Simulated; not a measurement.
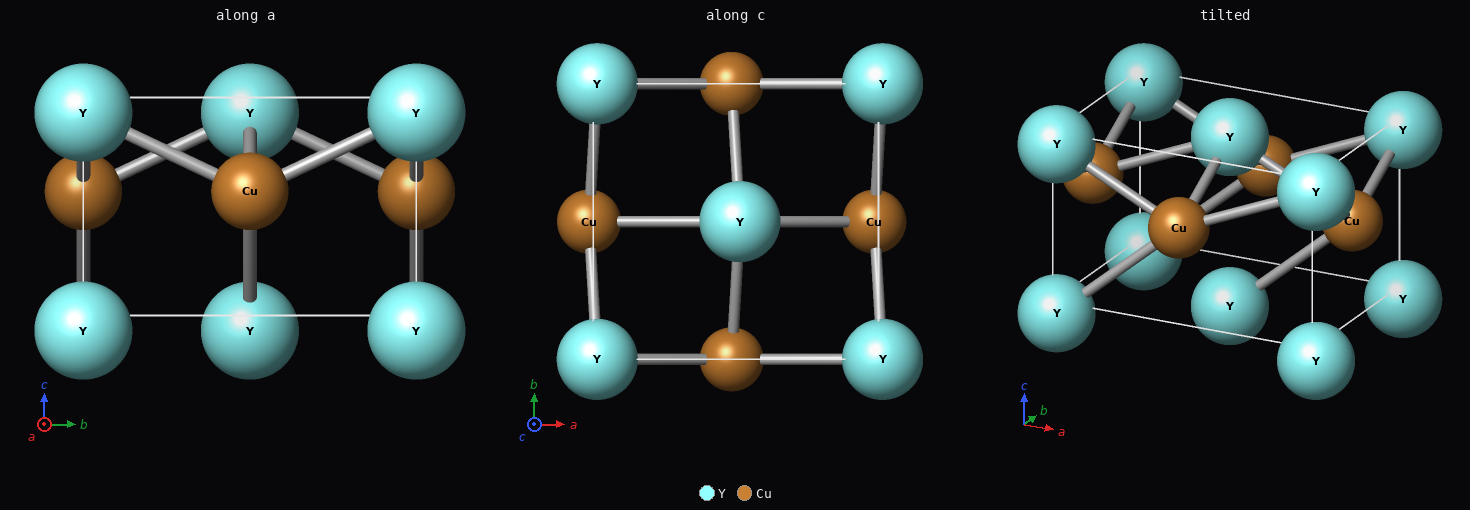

We look at a ball-and-stick model of the crystal along the a axis, along the c axis and slightly off an axis. The parallelepiped is the conventional unit cell.

Edges and angles: a = 5.039 Å, b = 4.845 Å, c = 3.186 Å, α = 90.00°, β = 95.44°, γ = 90.00°.

**What is the formula unit?**

YCu. The cell holds 2 Y, 2 Cu, counting shared atoms by their share.

**To which lattice type does it belong?**

Base-centred monoclinic.

**Identify the space group.**

Cm (No. 8), with Y on 2a and Cu on 2a.

Its origin is a structure listed in the Materials Project. The cell was then strained or its atoms displaced on purpose. The program was used for an electronic-structure calculation on it.

At this level of theory the cell isn't at rest (compressed, at 11 GPa and force components up to 1.4 eV/Å), so its distances can differ from those at equilibrium, the more so the softer the solid.

Time and hardware: the PBE single point behind this (2 atoms in its input) needed 60 s (wall time) on one thread (processor not recorded). Command: `dft run input.yaml --threads 1 --pin off --max-ram 1331MiB --backend cpu --events-out ev --progress --plain --runs-dir out`. The program was a development build.
